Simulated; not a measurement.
```cif
data_structure
_symmetry_space_group_name_H-M 'P 1'
_symmetry_Int_Tables_number 1
_cell_length_a 5.5634
_cell_length_b 5.5634
_cell_length_c 5.5634
_cell_angle_alpha 83.294
_cell_angle_beta 83.294
_cell_angle_gamma 83.294
_cell_volume 168.92
loop_
_atom_site_label
_atom_site_type_symbol
_atom_site_fract_x
_atom_site_fract_y
_atom_site_fract_z
_atom_site_occupancy
Si1 Si 0.31395 0.31395 0.64729 1
C1 C 0.88091 0.55445 0.54890 1
C2 C 0.55445 0.21557 0.21424 1
C3 C 0.88091 0.21557 0.88779 1
C4 C 0.21557 0.55445 0.21424 1
C5 C 0.55445 0.88091 0.54890 1
C6 C 0.86544 0.86544 0.19877 1
C7 C 0.54058 0.54058 0.87391 1
C8 C 0.21557 0.88091 0.88779 1
C9 C 0.48532 0.11913 0.45247 1
C10 C 0.11913 0.48532 0.45247 1
C11 C 0.75693 0.08998 0.09027 1
C12 C 0.11913 0.11913 0.81866 1
C13 C 0.43853 0.43853 0.10700 1
C14 C 0.75693 0.75693 0.42332 1
C15 C 0.08998 0.75693 0.09027 1
C16 C 0.77367 0.43853 0.77187 1
C17 C 0.43853 0.77367 0.77187 1
```

Computed with DFT PBE+D3(BJ), scalar-relativistic, plane waves, PAW.

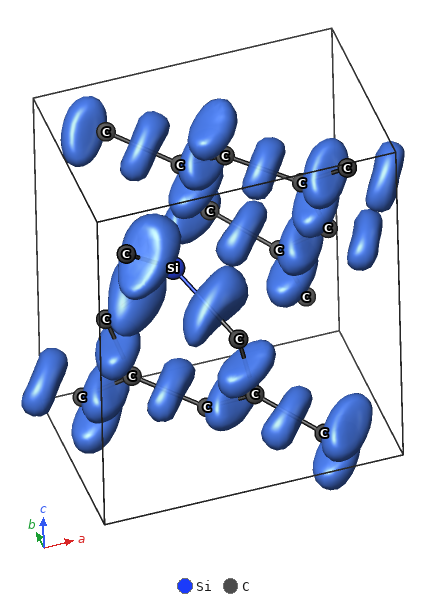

SiC$_{17}$ (cell with a defect). Isosurface of the ELF at 0.8 (blue), seen at an oblique angle. Only the valence region is drawn (cores and ρ < 0.01 e/Å³ removed). Sticks mark near contacts.

Core electrons are frozen (PAW), and the valence fields are smoothed inside the atomic spheres.

> What do the ELF domains correspond to?

At this value the surface marks out 24 regions between bonded C–C atoms and three regions between bonded C–Si atoms, counted in one cell of 18 atoms. Any copies at cell faces, edges or corners count once. Profiles from the grid: C–C (1.40 Å): the ELF peaks at about 0.95 between the atoms. Si–C (1.75 Å): the ELF peaks at about 0.95 between the atoms.

> Does the calculation make it a metal, or give it a gap?

It has no gap at the Fermi level at this level of theory.

Run time: a run of the PBE+D3(BJ) relaxation behind this (18 atoms in its input) needed 2.4 min on 4 threads of Intel Xeon Platinum 8124M (Skylake/Cascade Lake), with a peak memory of 0.73 GiB. Launch command: `dft run input.yaml --threads 4 --pin off --max-ram 10240MiB --backend cpu --events-out ev --progress --plain --runs-dir out`. The host was shared with other jobs. The program was a development build.
